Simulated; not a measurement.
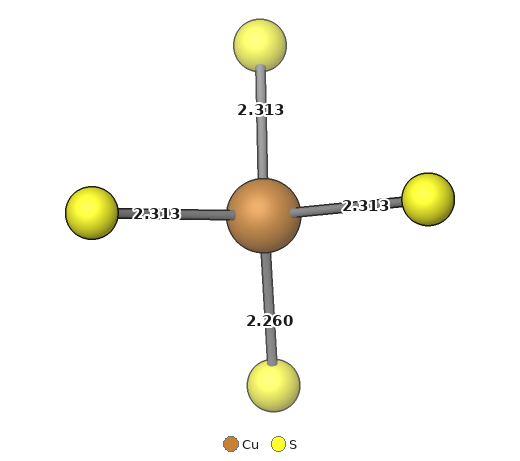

The surroundings of site Cu1 (at 0.333, 0.667, 0.401) in ScCuS2 (P3m1), with bond lengths in Å.

Origin of the cell: the end point of a relaxation with DFT r2SCAN, scalar-relativistic, plane waves, PAW.

```
CELL_PARAMETERS angstrom
3.73375 0.00000 0.00000
-1.86688 3.23352 0.00000
0.00000 0.00000 5.99787
ATOMIC_POSITIONS crystal
Sc 0.00000 0.00000 0.00228
Cu 0.33333 0.66667 0.40121
S 0.33333 0.66667 0.77796
S 0.66667 0.33333 0.26135
```

Bond valence s = exp((R0 − d)/b), R0 fitted to published crystal structures with b = 0.37 Å; R0 in Å: Cu+–S 1.861.

### Calculate the bond-valence sum of Cu1 from the bonds drawn.

1 × 0.340 + 3 × 0.295 = 1.22 v.u., against a formal valence of 1: overbonded (bonds short for this ion) by 0.22.

Further R0 (Å): Sc3+–S 2.319.

### And over the whole structure?

```
site              x, y, z  formal valence  bond-valence sum  difference
 Sc1  0.000, 0.000, 0.002              +3              2.87       -0.13
 Cu1  0.333, 0.667, 0.401              +1              1.24        0.24
  S1  0.333, 0.667, 0.778              −2              2.01        0.01
  S2  0.667, 0.333, 0.261              −2              2.10        0.10
```

These sums include all anions within 5 Å. The global instability index (root mean square of the differences over all atoms) is 0.15 v.u.: moderate strain, common in real structures.

Run time: the r2SCAN cell relaxation behind this (4 atoms in its input) took 3 min (wall time) on one thread of Arm Neoverse V2. Command: `dft run input.yaml --threads 1 --pin off --max-ram 2560MiB --backend cpu --events-out ev --progress --plain --runs-dir out`. The host was shared with other jobs. The program was a development build.
